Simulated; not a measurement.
Take the following structure.

```
Ti Al
1.0
     2.76637    0.00000    0.00000
     0.00000    2.90823    0.00000
     0.00000    0.00000    4.05910
Ti Al
1 1
Direct
  0.00000 0.00000 0.00000
  0.50000 0.50000 0.50000
```

Before looking at a picture, describe the arrangement of atoms.

Answer. The solid is TiAl. The space group is Pmmm (No. 47); the lattice is primitive orthorhombic. The cell has 2 atoms, namely 1 Ti, 1 Al.

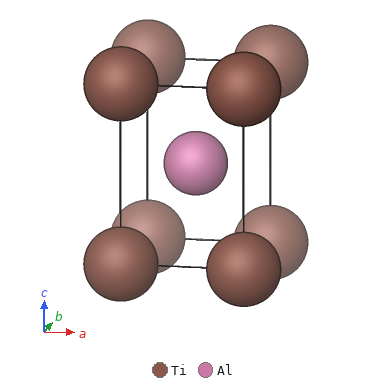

A spheres-only rendering, viewed slightly off an axis. The lines enclose the conventional unit cell; boundary atoms appear with their images. Colours: titanium brown, aluminium pink.

Origin of the cell: a structure as deposited in the Crystallography Open Database. The cell was then strained or its atoms displaced on purpose. It was run through an electronic-structure code as a DFT input.

Timing: the r2SCAN single point behind this (2 atoms in its input) took 70 s of wall time on one thread of Intel Xeon at 2.5 GHz (Skylake/Cascade Lake), with a peak memory of 0.64 GiB. The host was shared with other jobs. The program was a development build.
